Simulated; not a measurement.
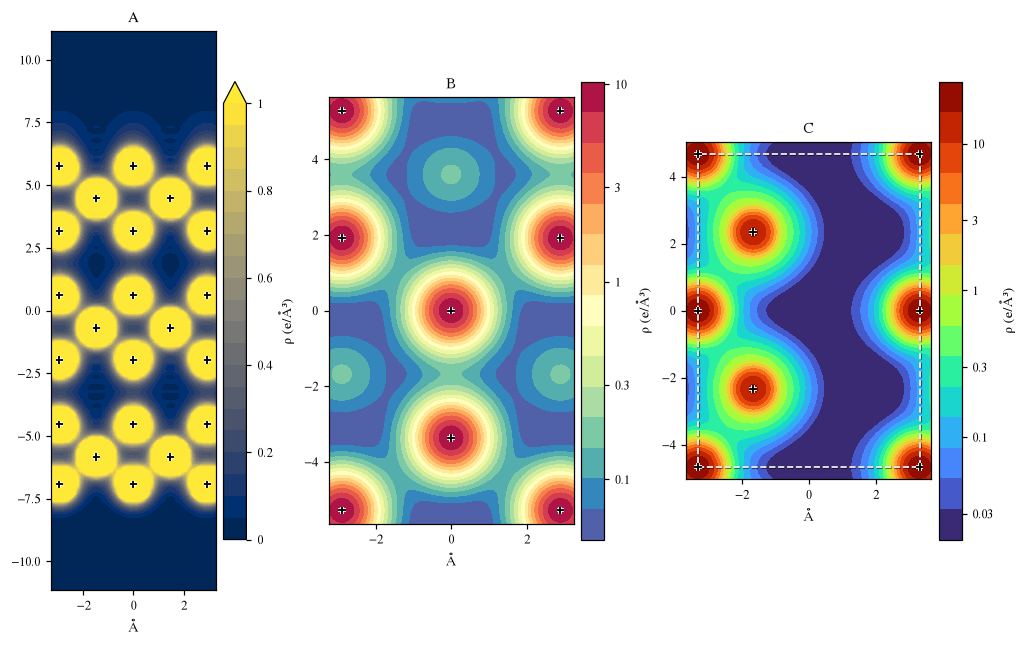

The valence electron density of 3 systems, each on a plane through atoms (crosses mark nuclei in the plane).

These are results of DFT PBE, scalar-relativistic, plane waves, PAW, not measurements.

System 1: Pb₂Au, the (11̄0) plane of the conventional cell. Space group I4/mcm.

```
Pb Au
1.0
     7.47959    0.00000    0.00000
     0.00000    7.47959    0.00000
     0.00000    0.00000    5.78779
Pb Au
8 4
Direct
  0.65920 0.15920 0.00000
  0.15920 0.65920 0.50000
  0.34080 0.15920 0.50000
  0.84080 0.65920 0.00000
  0.34080 0.84080 0.00000
  0.84080 0.34080 0.50000
  0.15920 0.34080 0.00000
  0.65920 0.84080 0.50000
  0.00000 0.00000 0.75000
  0.50000 0.50000 0.25000
  0.00000 0.00000 0.25000
  0.50000 0.50000 0.75000
```

System 2: CuO (slab), the (100) plane of the calculation cell, a cut from vacuum to vacuum. Computed without spin polarisation.

```
CELL_PARAMETERS angstrom
2.94879 0.00000 0.00000
0.00760 2.94878 0.00000
0.00000 0.00000 29.16554
ATOMIC_POSITIONS crystal
O 0.50016 0.50042 0.26326
Cu 0.50035 0.00042 0.30126
O 0.50048 0.50042 0.34539
Cu 0.00049 0.50048 0.38946
O 0.50050 0.50054 0.43349
Cu 0.50058 0.00055 0.47751
O 0.50065 0.50055 0.52190
Cu 0.00065 0.50062 0.56599
O 0.50066 0.50069 0.60995
Cu 0.50072 0.00069 0.65432
O 0.50079 0.50070 0.69851
Cu 0.00079 0.50072 0.73896
```

System 3: CdTe, the (110) plane of the conventional cell. Space group F-43m.

Which map belongs to which system?

Panel A is system 2, CuO: the plane holds O and Cu. Cu–O (1.84 Å): ρ at the midpoint is about 0.88 e/Å³. Panel B is system 1, Pb₂Au: the plane holds Pb. Pb–Pb (3.37 Å): ρ at the midpoint is about 0.15 e/Å³. Panel C is system 3, CdTe: the plane holds Cd and Te. Cd–Te (2.87 Å): ρ is about 0.32 e/Å³ halfway.

Wall times: PBE cell relaxation (2 runs, 2 to 6 atoms), 11 to 30 s each on 2 threads; PBE relaxation (12 atoms), 7.3 min on one thread. They ran on AMD EPYC 9B45 (Zen 5) or Intel Xeon 6975P-C (Granite Rapids). Launch command of the longest: `dft run input.yaml --threads 1 --pin off --max-ram 2560MiB --backend cpu --events-out ev --progress --plain --runs-dir out`. The times give a sense of scale, and aren't a controlled comparison. The hosts were shared with other jobs. The program was a development build.
